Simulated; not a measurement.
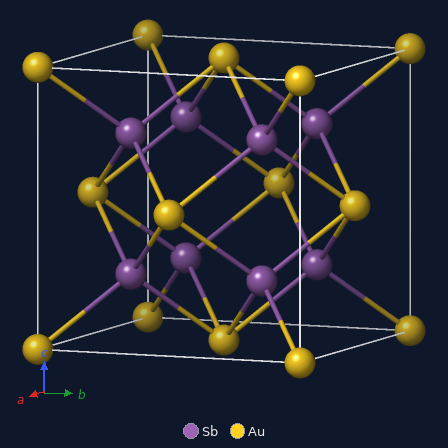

System: Sb₂Au, space group Fm-3m (No. 225). The picture shows the conventional cell.

Structure:
```yaml
crystal:
  lattice:
    - [0.00000, 3.46284, 3.46284]
    - [3.46284, 0.00000, 3.46284]
    - [3.46284, 3.46284, 0.00000]
  atoms:
    - { symbol: Sb, position: [0.25000, 0.25000, 0.25000] }
    - { symbol: Sb, position: [0.75000, 0.75000, 0.75000] }
    - { symbol: Au, position: [0.00000, 0.00000, 0.00000] }
```

How it was computed, with an electronic-structure code: plane-wave density functional theory, PAW datasets, Gaussian smearing 0.05 eV: equation of state, the given zero-pressure cell scaled in volume with shape and atoms relaxed (as far as symmetry leaves them free). Level: revPBE, no spin polarisation. The state reached is without moments.

- exact exchange fraction: 0
- fraction rule: fixed
- exchange screening: 0 1/Å
- wave cutoff: 420 eV
- k mesh: 6×6×6

V(given) is 27.68 Å³/atom.

Describe the result: the energy above the given cell and pressure against V/V(given). The V/V(given) takes the values 0.96, 0.98, 1.00, 1.02, 1.04.

The energy above the given cell is 10.25 meV/atom at V/V(given) 0.96 and 8.52 meV/atom at 1.04; the lowest computed point is at V/V(given) 1.00 (0.00 meV/atom). The pressure falls from 3.07 GPa at V/V(given) 0.96 to −2.38 GPa at 1.04, and changes sign near 1.00. The bulk modulus is 67.5 GPa. The bulk modulus pressure slope is 4.93. The gap on the k mesh is 0 eV.

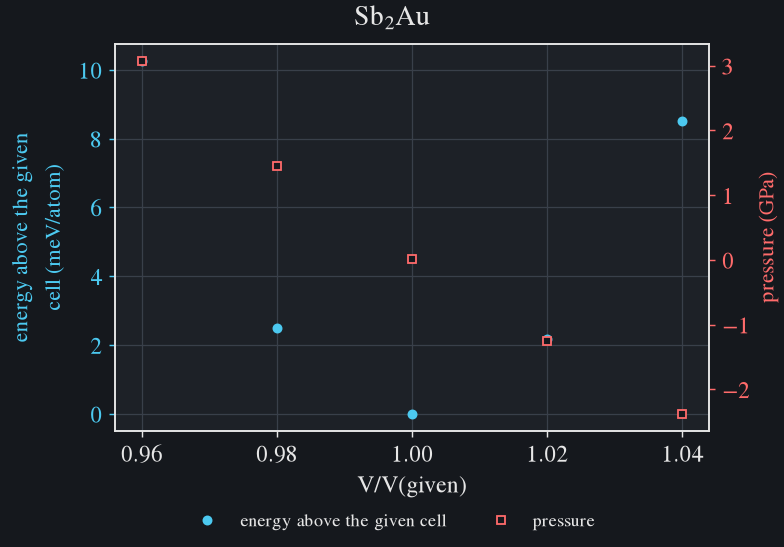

Caveats: no spin-orbit coupling, which matters for these elements.

Run times: 5 of the runs behind this (revPBE single point; inputs of 3 atoms) took 1.1 to 1.2 s of wall time each (median 1.1 s), on 4 threads of Arm Neoverse V1. Launch command: `dft run input.yaml --threads 4 --pin off --max-ram 8192MiB --backend cpu --events-out ev --progress --plain --runs-dir out`. The hosts were shared, and the program was a development build.
